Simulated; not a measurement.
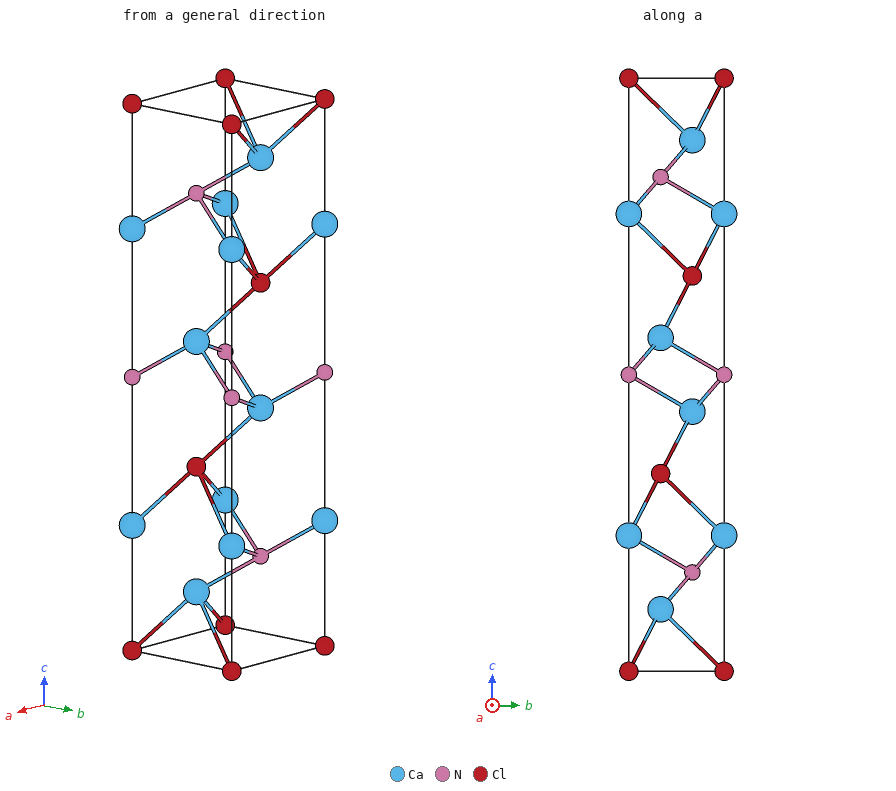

The figure gives a ball-and-stick picture of the atoms, viewed from a general direction and along the a axis. The frame is the conventional unit cell; atoms at its boundary are shown with their periodic copies.

The bonds drawn are Ca–Cl up to 3.61 Å, Ca–N up to 3.08 Å (cut-off distances).

Q: Determine the stoichiometry.

A: Ca₂NCl. The cell holds 6 Ca, 3 N, 3 Cl, counting shared atoms by their share.

Q: Which Bravais lattice does it have?

A: Rhombohedral (trigonal R) lattice; the crystal system is trigonal.

Q: Give the space group.

A: R-3m (No. 166), with Ca on 6c, N on 3b and Cl on 3a.

Q: Does the bonding give isolated units, chains, sheets or a framework?

A: The bonds build a three-dimensional framework.

The cell started as a structure listed in the Materials Project. Earlier steps of the study may have refined or changed the cell and positions. It was run through an electronic-structure code as a DFT input.

At this level of theory the cell isn't at rest (stretched, at -5 GPa), so its distances can differ from those at equilibrium, the more so the softer the solid.

Cost: the LDA single point behind this (4 atoms in its input) needed 7.5 s of wall time on one thread (processor not recorded). Command: `dft run input.yaml --threads 1 --pin off --max-ram 1331MiB --backend cpu --events-out ev --progress --plain --runs-dir out`. The program was a development build.
